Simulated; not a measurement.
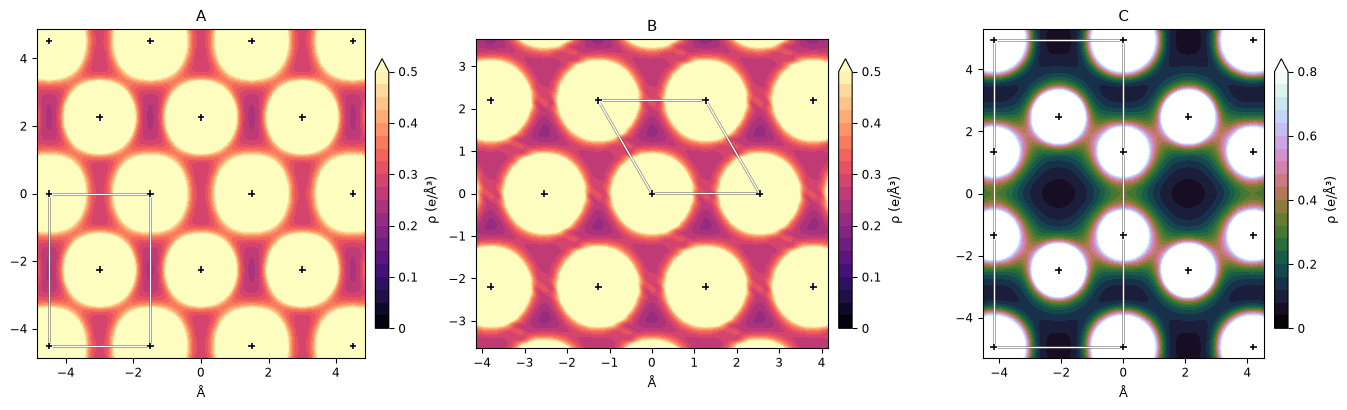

The valence electron density of 3 systems, each on a plane through atoms (crosses mark nuclei in the plane).

Theory: Kohn-Sham DFT of a periodic cell, r2SCAN, built-in PAW.

System 1: Cu, the (001) plane of the conventional cell. Space group P6₃/mmc; a structure from a database of computed crystals, not necessarily the ambient phase.

```
CELL_PARAMETERS angstrom
2.53410 0.00000 0.00000
-1.26705 2.19459 0.00000
0.00000 0.00000 4.11257
ATOMIC_POSITIONS crystal
Cu 0.66667 0.33333 0.75000
Cu 0.33333 0.66667 0.25000
```

System 2: NbRu, the (101̄) plane of the conventional cell. Space group P4/mmm; computed pressure about 10 GPa in this cell.

System 3: LaNi2Ge2, the (010) plane of the conventional cell. Space group I4/mmm; a structure from a database of computed crystals, not necessarily the ambient phase; the program warned that a starting moment wasn't kept; spin-polarised, but the moments vanished.

```yaml
crystal:
  lattice:
    - [4.18298, 0.00000, 0.00000]
    - [0.00000, 4.18298, 0.00000]
    - [0.00000, 0.00000, 9.90399]
  atoms:
    - { symbol: La, position: [0.00000, 0.00000, 0.00000] }
    - { symbol: La, position: [0.50000, 0.50000, 0.50000] }
    - { symbol: Ge, position: [0.00000, 0.00000, 0.36365] }
    - { symbol: Ge, position: [0.50000, 0.50000, 0.86365] }
    - { symbol: Ge, position: [0.00000, 0.00000, 0.63635] }
    - { symbol: Ge, position: [0.50000, 0.50000, 0.13635] }
    - { symbol: Ni, position: [0.00000, 0.50000, 0.25000] }
    - { symbol: Ni, position: [0.50000, 0.00000, 0.75000] }
    - { symbol: Ni, position: [0.50000, 0.00000, 0.25000] }
    - { symbol: Ni, position: [0.00000, 0.50000, 0.75000] }
```

Question: Which map belongs to which system?

Answer: Panel A is system 2, NbRu: the plane holds Ru and Nb. Nb–Ru (2.71 Å): ρ at the midpoint is about 0.37 e/Å³. Panel B is system 1, Cu: the plane holds Cu. Cu–Cu (2.53 Å): the density is about 0.3 e/Å³ at the midpoint. Panel C is system 3, LaNi2Ge2: the plane holds La, Ge and Ni. Ni–Ge (2.38 Å): the density is about 0.44 e/Å³ at the midpoint.

Run times: 3 timed runs behind this (inputs of 2 to 5 atoms) took 0.86 to 76 s of wall time each, on 2 threads of AMD EPYC 9R45 (Zen 5). For example: r2SCAN band structure (2 atoms), 0.86 s; r2SCAN cell relaxation (5 atoms), 76 s. Launch command: `dft run input.yaml --threads 2 --pin off --max-ram 5632MiB --backend cpu --events-out ev --progress --plain --runs-dir out`. The times give a sense of scale, and aren't a controlled comparison. The hosts were shared with other jobs. The program was a development build.
